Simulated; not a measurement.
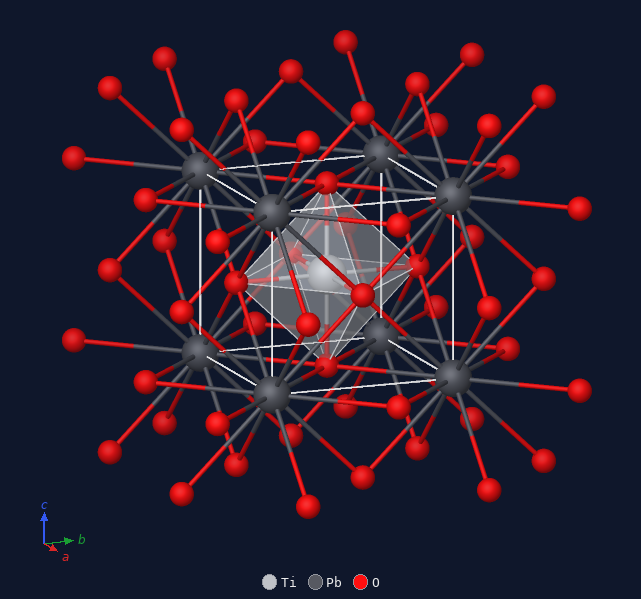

The crystal in a polyhedral representation, seen slightly off an axis. Atoms at the boundary of the conventional unit cell (the box) are drawn once for each face, edge or corner they touch. A few atoms beyond the faces are included.

TiPbO$_{3}$, space group P4/mmm (No. 123), a = 4.00 Å, b = 4.00 Å, c = 3.85 Å, α = 90.00°, β = 90.00°, γ = 90.00°.

Electronic-structure method: DFT PBE, scalar-relativistic, plane waves, PAW. Parameters: plane waves up to 420 eV, k-grid 8×8×8, Gaussian smearing of 0.02 eV, no spin polarisation.

Metal or not?

A semiconductor at this level, with a gap of 1.48 eV.

What pressure does the calculation give for this cell?

The computed pressure is 2.5 GPa (compressed: it would expand). The stress isn't hydrostatic: its largest component is 7.5 GPa in size.

Its origin is a structure listed in the Materials Project. The cell was then strained or its atoms displaced on purpose. It was run through an electronic-structure code as a DFT input.

The run behind this (5 atoms in its input) took 7 s (wall time) on one thread of Intel Xeon 6975P-C (Granite Rapids), with a peak memory of 0.46 GiB. The host was shared with other jobs. The program was a development build.
